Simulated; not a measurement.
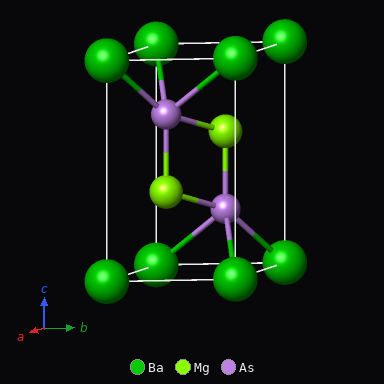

Drawn in the ball-and-stick manner and seen slightly off an axis. Thin lines show the conventional unit cell, with boundary atoms drawn in all their periodic places. Cell: a = 4.51 Å, b = 4.51 Å, c = 7.77 Å, α = 90.00°, β = 90.00°, γ = 120.00°.

The starting point was a structure listed in the Materials Project. Earlier steps of the study may have refined or changed the cell and positions. It was the input of a calculation with the program.

What is this?

Answer. Chemical formula BaMg2As2. The space group is P-3m1 (No. 164); the lattice is primitive hexagonal. The prototype is CaAl₂Si₂ type. The cell comprises 1 formula unit: 1 Ba, 2 Mg, 2 As. Ba sits among six As in a distorted octahedral arrangement at about 3.4 Å. Each Mg atom is coordinated by four As in a tetrahedral arrangement at about 2.7 Å. Each As atom has four Mg and three Ba (about 2.7 Å to Mg, 3.4 Å to Ba) around it. With all bonds counted the structure is a three-dimensional framework. Leaving out the bonds to Ba, what remains is MgAs layers parallel to (001).

The calculation used DFT LDA, scalar-relativistic, plane waves, PAW, with wavefunction cutoff 420 eV, a 9×9×4 k-point grid, Gaussian smearing of 0.02 eV, no spin polarisation.

How large a gap does the method give, if there is one?

Answer. A semiconductor at this level, with a gap of 1.05 eV, indirect.

List the Bader charges.

Answer. Ba +1.23 e; Mg +1.46 e; As -2.07 e.

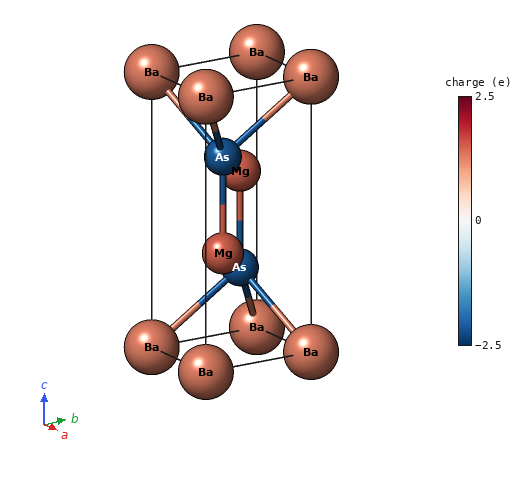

The atoms coloured by those charges. The run's cell of 5 atoms is drawn.

Is the structure relaxed at this level of theory?

Answer. No. The largest force is 0.02 eV/Å. The pressure is -3.1 GPa, so the cell would contract.

Timing: the LDA single point behind this (5 atoms in its input) took 2.5 min (wall time) on one thread of Intel Xeon Platinum 8259CL (Skylake/Cascade Lake). Launch command: `dft run input.yaml --threads 1 --pin off --max-ram 2560MiB --backend cpu --events-out ev --progress --plain --runs-dir out`. The host was shared, and the program was a development build.
